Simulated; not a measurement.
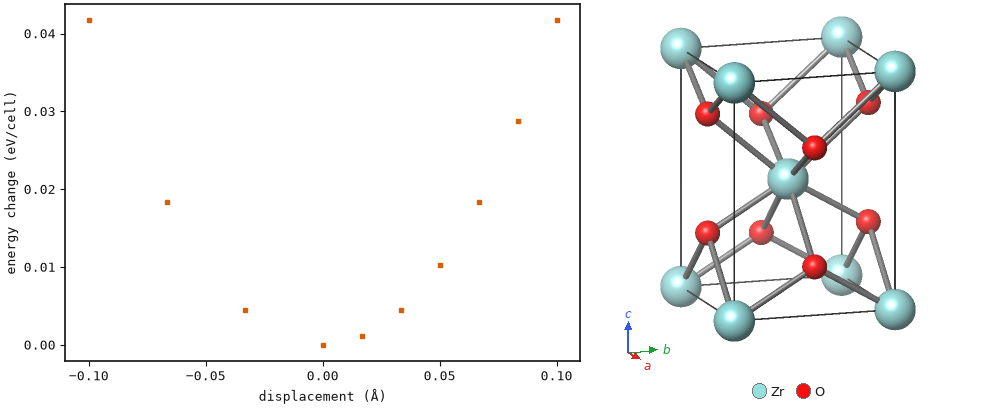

**Figure.** Energy change against displacement for ZrO₂, space group P4_2/nmc (No. 137). The cell is drawn beside the plot.

The points at displacement −0.0667, 0.0333 and 0.1 follow from computed ones by symmetry.

The energy rises on both sides of the starting structure, which is therefore a minimum along this path. The energy change is 0.0417 eV/cell at displacement −0.1000 Å and 0.0417 eV/cell at 0.1000 Å; the lowest computed point is at displacement 0.0000 Å (0.0000 eV/cell). The harmonic force constant k (E = k x²/2 near the start) is 8.13 eV/Å².

Calculation: one atom of a crystal moved along a line, all else fixed, by plane-wave density functional theory with PAW datasets, free energies less that of the undisturbed cell; scalar-relativistic. Level: PBE, no spin polarisation.

- wave cutoff: 420 eV
- k mesh: 6×6×6
- occupations: Gaussian
- smearing width: 0.05 eV
- k shift: (0, 0, 0) (mesh steps)
- start: as given
- moved atom: 1
- direction: (0.7071, 0.7071, 0) (Cartesian unit vector)

Starting cell:
```xyz
6
Lattice="3.5961 0.0000 0.0000 0.0000 3.5961 0.0000 0.0000 0.0000 5.1770" Properties=species:S:1:pos:R:3 pbc="T T T"
Zr    0.0000    0.0000    0.0000
Zr    1.7980    1.7980    2.5885
O     0.0000    1.7980    1.0509
O     0.0000    1.7980    3.6394
O     1.7980    0.0000    1.5376
O     1.7980    0.0000    4.1261
```

Caveats: reference crystal is not relaxed.

Timing: 7 of the runs behind this (PBE single point; inputs of 6 atoms) took 0.67 to 2.1 s of wall time each (median 1.4 s), on 2 threads of AMD EPYC 9R45 (Zen 5). Launch command: `dft run input.yaml --threads 2 --pin off --max-ram 5120MiB --backend cpu --events-out ev --progress --plain --runs-dir out`. The hosts were shared, so the times are rough. The program was a development build.
